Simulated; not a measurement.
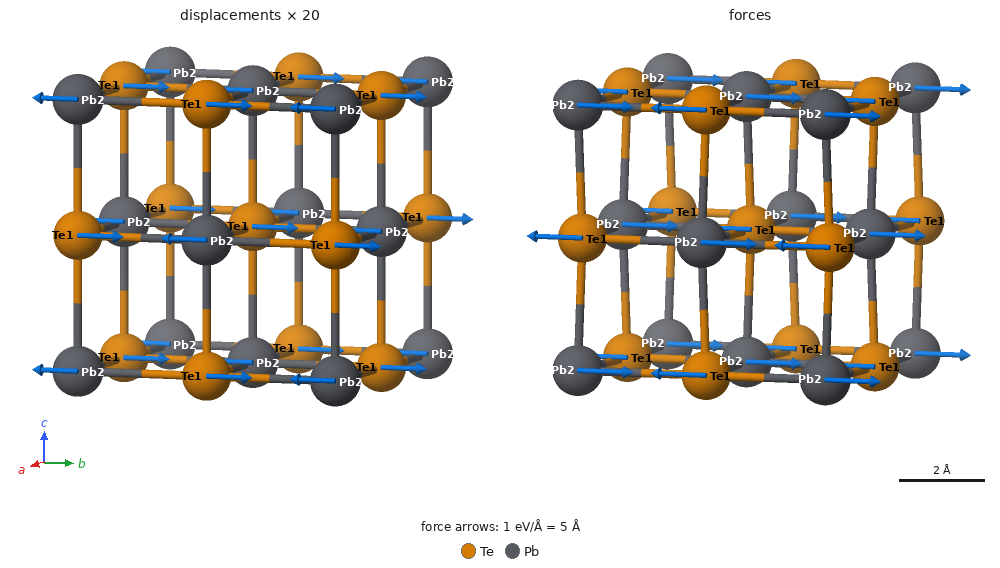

Left: a symmetric starting cell of TePb, with blue arrows for the displacements applied to it (without the part that the change of the cell carries along). Right: the displaced structure with the computed forces. Besides, the cell is strained by −3.9 % along b and −2.4 % across it (volume −8.4 %). Style: ball-and-stick. Shown: the conventional cell (4 times the calculation's cell), slightly off an axis. Lengths and directions refer to the drawn axes.

Theory: DFT PBE, scalar-relativistic, plane waves, PAW. (plane-wave cutoff 420 eV; k-point mesh 8 × 8 × 8; occupations gaussian; smearing width 0.02 eV; no spin polarisation)

### Where do the forces point?

Atoms are displaced by 0.06 Å relative to the cell: Pb2 0.06 Å along −b, Te1 0.06 Å along +b. No relaxation follows. The starting cell wasn't computed here and needn't be at equilibrium, so the pressure needn't be due to the change alone. Some distances before and after: Pb–Te 3.227 → 2.986 to 3.217 Å. The space group (tolerance 0.01 Å) goes from Fm-3m (No. 225) to I4mm (No. 107). The pressure is 7.8 GPa (not all of it need come from the change, since the unchanged cell can be under pressure at this level too). The principal stresses (compression positive) are 10.2 GPa along b and 6.5 GPa across it. The largest forces, 0.28 eV/Å, act on Te1 and Pb2; on Te1 it points along −b. The forces point straight back along the displacements (cosine −1.00).

Run time: the PBE single point behind this (2 atoms in its input) took 18 s (wall time) on one thread (processor not recorded). The command was `dft run input.yaml --threads 1 --pin off --max-ram 1331MiB --backend cpu --events-out ev --progress --plain --runs-dir out`. The program was a development build.
